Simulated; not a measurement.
**A series of single points on TaN**

System: TaN (P3m1, 2 atoms in the cell).
Method: DFT r2SCAN, scalar-relativistic, plane waves, PAW, no spin polarisation.

The 5 runs differ only in the geometry, by a shift of atoms along one path in a fixed cell. The shift s is measured from run 3: N2 moves along the Cartesian direction (0.00, 0.00, −1.00). The structure derives from an entry of the Crystallography Open Database.

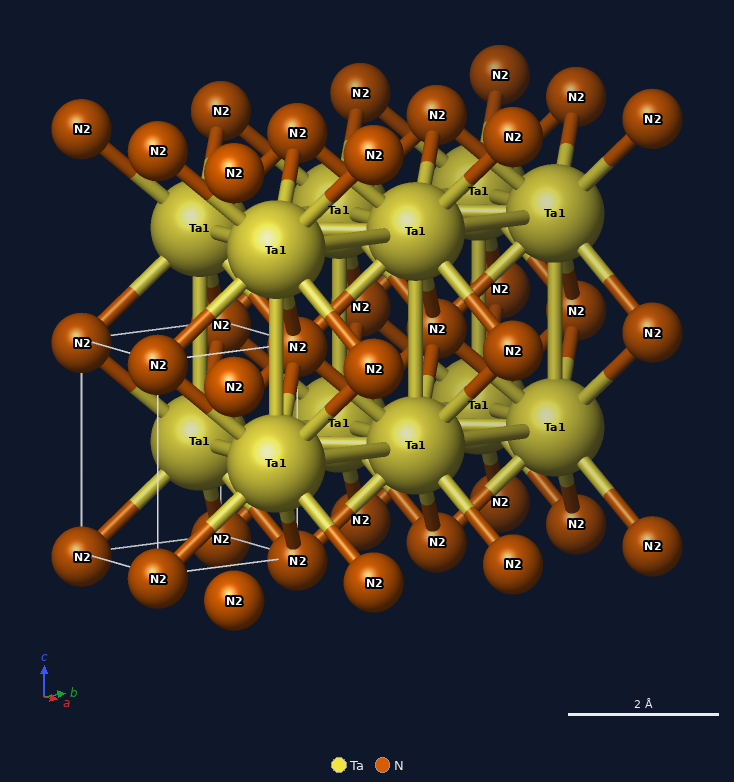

Figure 1. The structure of run 3 (ball-and-stick view of the cell of the calculation, repeated 2 × 3 × 2, seen slightly off an axis; atoms are numbered from 1 in the order of the input). An atom can appear more than once, as a periodic image.

## Input of run 3
```yaml
crystal:
  lattice:
    - [2.9361543272, 0.0, 0.0]
    - [-1.4680771636, 2.5427842368, 0.0]
    - [0.0, 0.0, 2.8846185526]
  atoms:
    - { symbol: Ta, position: [0.3333333333, 0.6666666667, 0.5] }
    - { symbol: "N", position: [0.0, 0.0, -0.0173333143] }
basis:
  ecutwfc: 500
kpoints:
  mp_grid: { grid: [24, 24, 20] }
hamiltonian:
  xc: r2scan
scf:
  occupations: { method: gaussian, width: 0.15 }
output:
  forces: true
  stress: true
  eigenvalues: true
```

Command:
```bash
dft run input.yaml --threads 1 --pin off --max-ram 2560MiB --backend cpu --events-out ev --progress --plain --runs-dir out
```

Run 2 differs from it as follows:
```diff
-    - { symbol: "N", position: [0.0, 0.0, -0.0173333143] }
+    - { symbol: "N", position: [0.0, 0.0, 0.0346666286] }
```

## Results, with one run withheld

| run | shift s of N2 (Å) | free energy per atom, from the lowest run given (meV) | pressure (GPa) | force along the path (eV/Å) |
| --- | --- | --- | --- | --- |
| 1 | −0.2500 | 141.63 | 8.52 | 3.130 |
| 2 | −0.1500 | ? | ? | ? |
| 3 | 0.0000 | 0.00 | 0.52 | −0.723 |
| 4 | 0.1000 | 74.16 | 4.80 | −2.276 |
| 5 | 0.1250 | 105.22 | 6.53 | −2.697 |

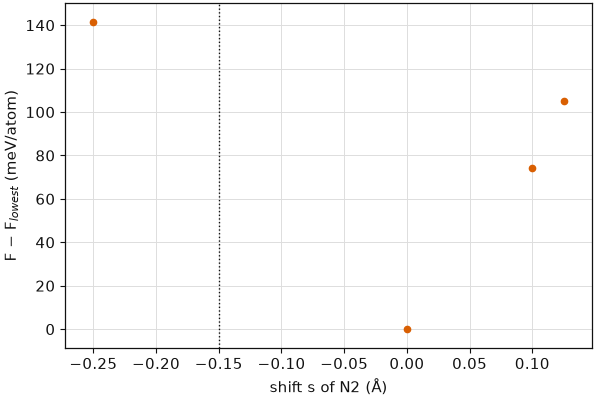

Figure 2. Free energy per atom of the runs given; the dotted line marks run 2.

Estimate the energy of run 2 from the others.

A quadratic polynomial in the coordinate, fitted to the 4 runs given, misses them by at most 0.38 meV per atom. With x = s + 0.0062, it reads F = −2.2647 + 324.69 x + 3752.9 x² (meV per atom). At run 2 it gives 28.65 meV per atom, and the run itself gives 27.39. The slope of the fit gives a force −dF/ds of 1.509 eV/Å along the path (summed over the atoms that move), and the printed forces give 1.475 eV/Å. The fit has its minimum at s = −0.0495 Å.

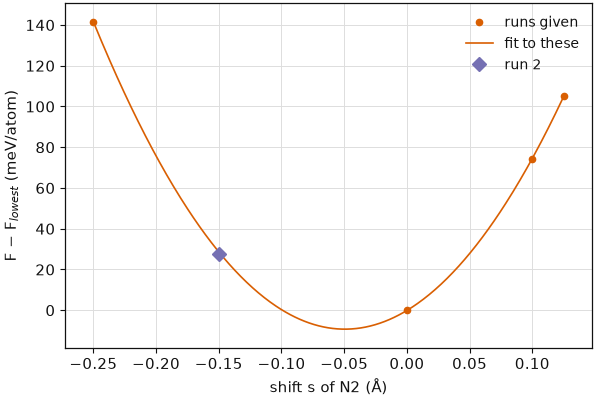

Figure 3. The fit and the withheld run.

## Output, shortened to warnings, some set-up lines, iterations and results (run 2)
```
Basis set: ecut = 500 eV, 551 PW (Γ), exchange–correlation on 96×96×96 points (64 copies of the dense FFT grid, shifted against one another)
Symmetry: 6 space group operations
k-points: 1103 of 11520 (time reversal used)
Initial density: superposition of atomic densities (neutral atoms: chi_scale 0, normalization atom), corrected by the library's trained network
[...]
SCF iter   1: F=—  HF=-10331.629250 eV  |F-HF|=—  |Δ(HF+E_count)|=         —  Δρ=1.11e-2  dr2=9.39e-3  dr2_τ=1.23e-1  ethr=1.77e-3  ⟨swp⟩=5.6  Hψ=75696  notcnv=0
SCF iter   2: F=—  HF=-10331.727966 eV  |F-HF|=—  |Δ(HF+E_count)|=   9.87e-2  Δρ=8.61e-3  dr2=8.66e-3  dr2_τ=6.32e-4  ethr=5.21e-5  ⟨swp⟩=2.0  Hψ=34013  notcnv=0
SCF iter   3: F=—  HF=-10331.731763 eV  |F-HF|=—  |Δ(HF+E_count)|=   3.80e-3  Δρ=4.43e-3  dr2=3.05e-3  dr2_τ=4.56e-4  ethr=4.81e-5  ⟨swp⟩=2.0  Hψ=19778  notcnv=0
SCF iter   4: F=—  HF=-10331.731709 eV  |F-HF|=—  |Δ(HF+E_count)|=   5.35e-5  Δρ=2.48e-3  dr2=1.34e-3  dr2_τ=8.86e-5  ethr=1.70e-5  ⟨swp⟩=2.1  Hψ=18455  notcnv=0
SCF iter   5: F=—  HF=-10331.731520 eV  |F-HF|=—  |Δ(HF+E_count)|=   1.89e-4  Δρ=6.75e-4  dr2=9.57e-5  dr2_τ=6.63e-6  ethr=7.46e-6  ⟨swp⟩=2.4  Hψ=18578  notcnv=0
SCF iter   6: F=—  HF=-10331.731509 eV  |F-HF|=—  |Δ(HF+E_count)|=   1.10e-5  Δρ=4.17e-5  dr2=3.88e-7  dr2_τ=5.21e-8  ethr=5.32e-7  ⟨swp⟩=2.1  Hψ=19274  notcnv=0
SCF iter   7: F=-10331.731509 eV  HF=-10331.731509 eV  |F-HF|=1.48e-9  |Δ(HF+E_count)|=   5.19e-8  Δρ=9.26e-6  dr2=1.08e-8  dr2_τ=1.74e-9  ethr=5.56e-10  ⟨swp⟩=6.5  Hψ=71806  …
SCF 1 converged in 7 iterations: F = -10331.731509 eV  dr2 = 1.08e-8
SCF converged after 7 iterations
Free energy (F): -10331.731509 eV
Harris-Foulkes:  -10331.731509 eV  (|F-HF|=1.48e-9)
Internal energy: -10331.730876 eV  (E = F + TS)
E sigma→0 (E₀):  -10331.731193 eV
Entropy (-TS):   -0.000633 eV (-0.317 meV/atom)
Fermi energy:    20.275524 eV
--- Per-component energies (eV) ---
  E_band       = -67.983002
  E_kinetic    = 501.760317
  E_local      = -606.276813  (includes V_loc(G=0)·N_el)
  E_nonlocal   = 59.581136
  E_hartree    = 205.239635
  E_xc         = -265.916330
  E_vxc        = -308.668763  (∫ρ·V_xc dr)
  E_paw        = -8552.251882  (= ΣΔE_a)
  E_vpaw       = -140.701867  (= ΣTr[D̂ρ^β])
  E_aug_tail   = 0.000101  (compensation charges beyond the density's cutoff)
  E_vtau       = 15.842894  (kinetic-family band-sum trace: ∫τ·v_τ [+ j·A + Jᵃ·Aᵃ] dr)
  E_ewald      = -1673.081195
  E_core_change = -0.785845  (= ΣΔE_core)
  E_smearing   = -0.000633  (= −TS)
  E_closure    = 0.000000  (closes the sum)
  Σ components = -10331.731509   (vs F -10331.731509, Δ=0.00e0)
--- Forces (eV/Å), atoms counted from 1 ---
  atom   1  Ta     0.00000000     0.00000000     1.47495773
  atom   2  N     -0.00000000     0.00000000    -1.47498242
  max |Σ_I F_I| component: 2.47e-5 eV/Å
--- Stress (GPa, compression-positive) ---
        1.860821       0.000000      -0.000000
        0.000000       1.860821       0.000000
       -0.000000       0.000000       2.652572
  P = ⅓ Tr σ = 2.1247 GPa (21.247 kbar)
```

Notes: Spin–orbit coupling is left out, which matters for Ta.

Time and hardware: 5 timed runs behind this (r2SCAN single point; inputs of 2 atoms) took 50 to 61 s of wall time each (median 53 s), on one thread of Intel Xeon Platinum 8259CL (Skylake/Cascade Lake). The hosts were shared, so the times are rough. The program was a development build.
